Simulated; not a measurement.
**C: single-point calculation**

The run: single-point calculation of C (P2₁/m, 4 atoms in the cell). Method and program: DFT PBE, scalar-relativistic, plane waves, PAW, PAW set soft_1, no spin polarisation.

The structure derives from an entry of the Crystallography Open Database. Figures and captions count atoms from 1; the log counts them from 0 in places.

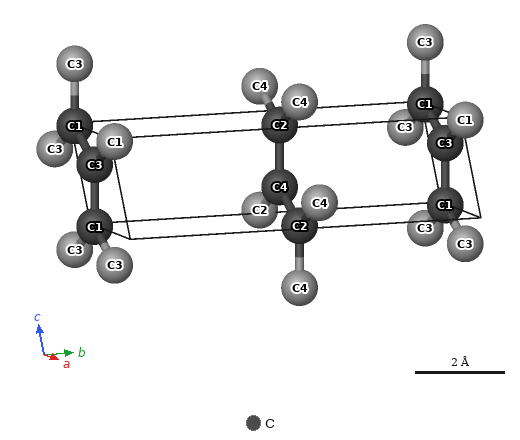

Fig. 1: The structure (ball-and-stick view of the cell of the calculation, set on other vectors, seen slightly off an axis; neighbours outside the cell are drawn fainter; atoms are numbered from 1 in the order of the input). An atom can appear more than once, as a periodic image.

## Results in brief

| quantity | value |
| --- | --- |
| outcome | converged |
| space group (tolerance 0.01 Å) | P2₁/m (11) |
| electrons treated | 16 |
| free energy | −1003.7800 eV |
| Fermi energy | 4.578 eV |
| gap on the k-point mesh | none (metallic) |
| pressure | 0.01 GPa |
| largest force (length of the vector) | 0.001 eV/Å |
| hardware | 2 threads of Arm Neoverse N1, 98 GiB of memory available, shared host |
| wall time | 33 s (CPU time 65 s) |
| peak memory | 0.64 GiB |

## Input
```yaml
crystal:
  lattice:
    - [2.4665231295, 0.0, 0.0]
    - [-1.2332615647, 2.1360716891, 0.0]
    - [0.0, 0.0, 8.5653080463]
  atoms:
    - { symbol: C, position: [0.0089483053, 0.1332795093, 0.0025] }
    - { symbol: C, position: [-0.0089483053, -0.1332795093, 0.5025] }
    - { symbol: C, position: [0.3422818088, 0.7999487103, 0.0025] }
    - { symbol: C, position: [0.6577181912, 0.2000512897, 0.5025] }
basis:
  ecutwfc: 520.0
kpoints:
  mp_grid: { grid: [18, 18, 6] }
hamiltonian:
  xc: pbe
  pseudopotentials: { kind: paw, paw: { folder: soft_1 } }
scf:
  occupations: { method: gaussian, width: 0.15 }
output:
  forces: true
  stress: true
  eigenvalues: true
  write_density: true
  write_potential: true
  elf: true
  volumetric_format: npy
```

Launch command:
```bash
dft run input.yaml --threads 2 --pin off --max-ram 4096MiB --backend cpu --events-out ev --progress --plain --runs-dir out
```

## The program's output
```
Engine: dft, aarch64-unknown-linux-gnu
Pseudopotentials: kind: paw
Pseudopotential: C, paw, valence charge 4, recommended cutoff 420 eV (normal), [file]
Functional definition: PBE
  parameter kappa = 0.804
  parameter beta = 0.06672455060314922
  exchange = pbe_x(kappa = kappa, mu = beta*pi^2/3)
  correlation = pbe_c(beta = beta)
Crystal: 4 atoms, lattice volume = 45.128 Å³
Basis set: ecut = 520 eV, 1201 PW (Γ), exchange–correlation on 40×40×128 points (8 copies of the dense FFT grid, shifted against one another)
Bands: 12, of which v1, the nominal top of the filled ones, is band 8 counted from 1 (7 counted from 0)
Symmetry: 4 space group operations
Space group: P21/m (ITA 11), of the structure as read, at distance tolerance 3.6e-5 Å
k-points: 656 of 1944
Non-local potential: C, projectors of the file, l = 0: 2, l = 1: 2, l = 2: 1
PAW form: soft (Blöchl's): semilocal exchange-correlation on the pseudo side does not see the compensation charge
PAW one-centre angular grid: C, 110 points (default); XC on 64 Gauss nodes
Initial density: superposition of atomic densities (chi_scale 0.1, normalization cell)
Initial wavefunctions: pseudopotential atomic-orbital guess
Functional: x = pbe(κ = 0.804, μ = 0.2195149727645171), c = pbe(β = 0.06672455060314922)
SCF iter   1: F=—  HF=-1006.053947 eV  |F-HF|=—  |Δ(HF+E_count)|=         —  Δρ=1.13e-1  dr2=5.26e0  ethr=3.10e-3  ⟨swp⟩=5.6  Hψ=47258  notcnv=0
preconditioner: auto → LDOS  [metal: Δε(μ)=0.018 eV  Ē_g=16.276 eV  σ=0.150 eV  W_gap=0.07  n_scr=6 (ndim 8)  ℏωp=22.1 eV  f_vac=0.145  D(μ)=0.17/eV (n_scr^D=2)  β→1.0]
SCF iter   2: F=—  HF=-1004.184181 eV  |F-HF|=—  |Δ(HF+E_count)|=    1.87e0  Δρ=4.13e-2  dr2=8.61e-1  ethr=3.10e-3  ⟨swp⟩=3.6  Hψ=26038  notcnv=0
SCF iter   3: F=—  HF=-1003.780951 eV  |F-HF|=—  |Δ(HF+E_count)|=   4.03e-1  Δρ=2.35e-3  dr2=2.57e-3  ethr=3.10e-3  ⟨swp⟩=2.8  Hψ=21302  notcnv=0
SCF iter   4: F=—  HF=-1003.780012 eV  |F-HF|=—  |Δ(HF+E_count)|=   9.39e-4  Δρ=3.86e-4  dr2=5.27e-5  ethr=1.61e-5  ⟨swp⟩=2.2  Hψ=14551  notcnv=0
SCF iter   5: F=—  HF=-1003.780039 eV  |F-HF|=—  |Δ(HF+E_count)|=   2.68e-5  Δρ=3.34e-4  dr2=4.38e-5  ethr=3.29e-7  ⟨swp⟩=2.0  Hψ=13133  notcnv=0
SCF iter   6: F=—  HF=-1003.780028 eV  |F-HF|=—  |Δ(HF+E_count)|=   1.09e-5  Δρ=7.54e-5  dr2=2.20e-6  ethr=2.74e-7  ⟨swp⟩=2.5  Hψ=12661  notcnv=0
SCF iter   7: F=-1003.780028 eV  HF=-1003.780028 eV  |F-HF|=1.18e-8  |Δ(HF+E_count)|=   4.35e-7  Δρ=6.91e-6  dr2=1.77e-8  ethr=6.25e-10  ⟨swp⟩=8.9  Hψ=69299  notcnv=0
SCF 1 converged in 7 iterations: F = -1003.780028 eV  dr2 = 1.77e-8
  greatest PAW one-centre occupation: 0.673 electrons in one spin orbital (limit 2), on the C atom at site 1 (counted from 0), in its partial waves of l = 0
```

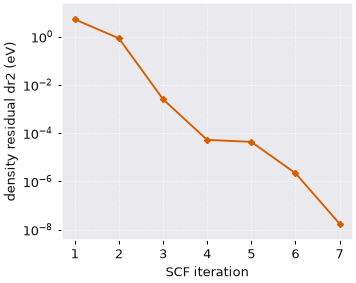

Fig. 2: Convergence of the self-consistent field: density residual dr2 against the SCF iteration. The residual falls at every step.

```
SCF converged after 7 iterations
Free energy (F): -1003.780028 eV
Harris-Foulkes:  -1003.780028 eV  (|F-HF|=1.18e-8)
Internal energy: -1003.778304 eV  (E = F + TS)
E sigma→0 (E₀):  -1003.779166 eV
Entropy (-TS):   -0.001723 eV (-0.431 meV/atom)
Fermi energy:    4.578478 eV
--- Per-component energies (eV) ---
  E_band       = -73.079979
  E_kinetic    = 353.606488
  E_local      = -886.610710  (includes V_loc(G=0)·N_el)
  E_nonlocal   = 93.814605
  E_hartree    = 314.276059
  E_xc         = -187.668028
  E_vxc        = -231.066478  (∫ρ·V_xc dr)
  E_paw        = -400.406532  (= ΣΔE_a)
  E_vpaw       = -31.375932  (= ΣTr[D̂ρ^β])
  E_aug_tail   = 0.000001  (compensation charges beyond the density's cutoff)
  E_ewald      = -290.790187
  E_smearing   = -0.001723  (= −TS)
  E_closure    = 0.000000  (closes the sum)
  Σ components = -1003.780028   (vs F -1003.780028, Δ=0.00e0)
--- Forces (eV/Å), atoms counted from 1 ---
  atom   1  C      0.00046104    -0.00004939    -0.00000000
  atom   2  C     -0.00046104     0.00004939     0.00000000
  atom   3  C      0.00069712    -0.00021056    -0.00000000
  atom   4  C     -0.00069712     0.00021056     0.00000000
  max |Σ_I F_I| component: 0.00e0 eV/Å
--- Stress (GPa, compression-positive) ---
       -0.001743      -0.001403       0.000000
       -0.001403      -0.018718       0.000000
        0.000000       0.000000       0.052696
  P = ⅓ Tr σ = 0.0107 GPa (0.107 kbar)
--- Band table (eV; the first three rows and the last of 656) ---
  k-point 0: bands = ["-14.9574", "-14.9232", "-3.2672", "-2.7995", "1.5351", "1.5356", "1.5363", "1.5366", "7.6540", "10.9147", "12.9012", "12.9027"]
  k-point 1: bands = ["-14.9551", "-14.9255", "-3.2382", "-2.8334", "1.5352", "1.5356", "1.5363", "1.5365", "7.8027", "10.5230", "12.9017", "12.9030"]
  k-point 2: bands = ["-14.9489", "-14.9318", "-3.1573", "-2.9240", "1.5355", "1.5358", "1.5362", "1.5362", "8.2331", "9.7178", "12.9029", "12.9036"]
  k-point 655: bands = ["-9.7014", "-9.7014", "-8.6652", "-8.6652", "-1.8517", "-1.8517", "2.2177", "2.2177", "6.2556", "6.2556", "11.9455", "11.9455"]
```

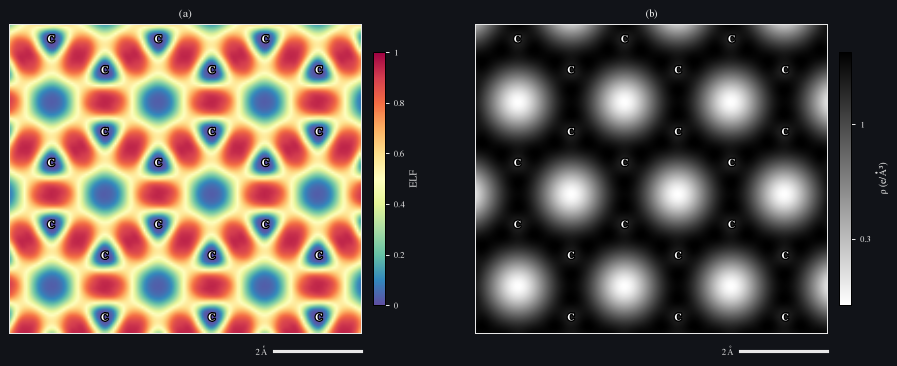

Fig. 3: (a) ELF; (b) valence charge density (pseudo) on the (010) plane of the conventional cell. Atoms in the plane: C. Away from the nuclei the density in this plane falls to 0.15 e/Å³ at its lowest. The plotted fields are those of the smooth pseudo-waves, so they aren't physical inside the PAW spheres.

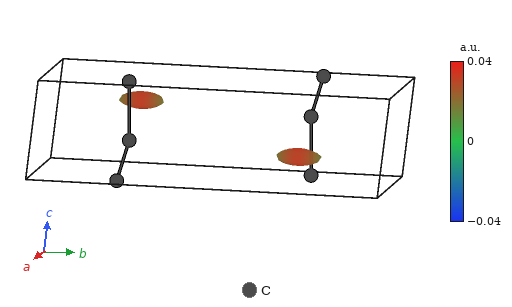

Fig. 4: Non-covalent interaction (NCI) plot: the surface where the reduced density gradient is 0.5, for densities under 0.05 a.u., coloured by sign(λ₂)ρ; seen slightly off an axis. The outline is the cell set on symmetry axes.
